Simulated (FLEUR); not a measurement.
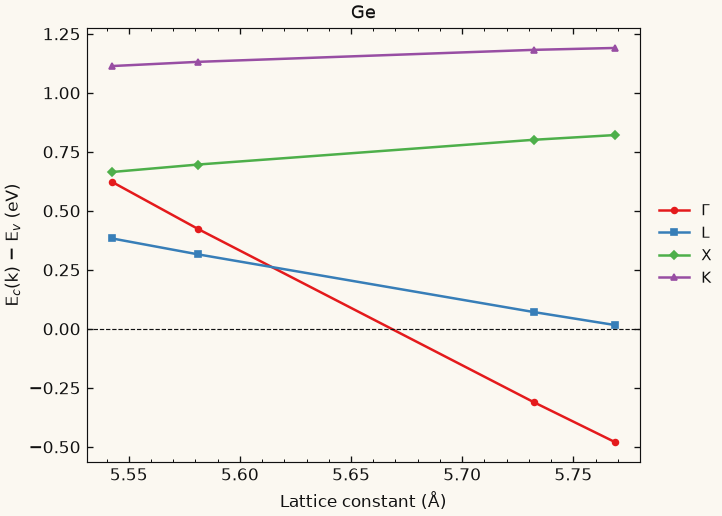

Lowest conduction level at each named k point, counted from the valence-band top at Γ. A negative value at Γ means that the s-like level, then filled, lies under the p-like triplet: the bands are inverted and there is no gap.

System: diamond-type Ge, space group Fd-3m, 2 atoms in the primitive cell. The cell is scaled uniformly. Level of theory: PBE, all-electron, no spin polarisation, no spin-orbit coupling, 8×8×8 k mesh, Fermi-Dirac smearing of 0.05 eV; code FLEUR.

**How does each level move from a = 5.542 Å to a = 5.769 Å?**

Γ falls by 1.10 eV, L falls by 0.36 eV, X rises by 0.16 eV and K rises by 0.08 eV.

**What are the deformation potentials dE/d ln V?**

Straight lines against ln V have slopes of −9.2 eV at Γ, −3.1 eV at L, +1.3 eV at X and +0.6 eV at K.

**Does the lowest of these conduction levels change place?**

Going by straight lines between the points, the lowest is the one at L up to about a = 5.614 Å and the one at Γ beyond. With the valence top at Γ, the lowest of these transitions turns from indirect to direct near a = 5.614 Å.

The values:
| cell | Γ (eV) | L (eV) | X (eV) | K (eV) |
| --- | --- | --- | --- | --- |
| a = 5.542 Å | 0.62 | 0.38 | 0.66 | 1.11 |
| a = 5.581 Å | 0.42 | 0.32 | 0.70 | 1.13 |
| a = 5.732 Å | −0.31 | 0.07 | 0.80 | 1.18 |
| a = 5.769 Å | −0.48 | 0.02 | 0.82 | 1.19 |

Spin-orbit coupling is left out, which matters for Ge. LDA, GGA and most meta-GGA functionals understate gaps. Measured Ge has an indirect gap, with the conduction bottom at L. Measured Ge has a positive gap at its own volume; this functional understates it.

Timing: 4 timed runs behind this (PBE equation of state; inputs of 2 atoms) needed 32 to 39 s of wall time each, on one thread of Intel Xeon Platinum 8488C (Sapphire Rapids). Launch command: `inpgen -f crystal.txt -profile moderate; fleur_MPI`. The hosts were shared, so the times are rough.
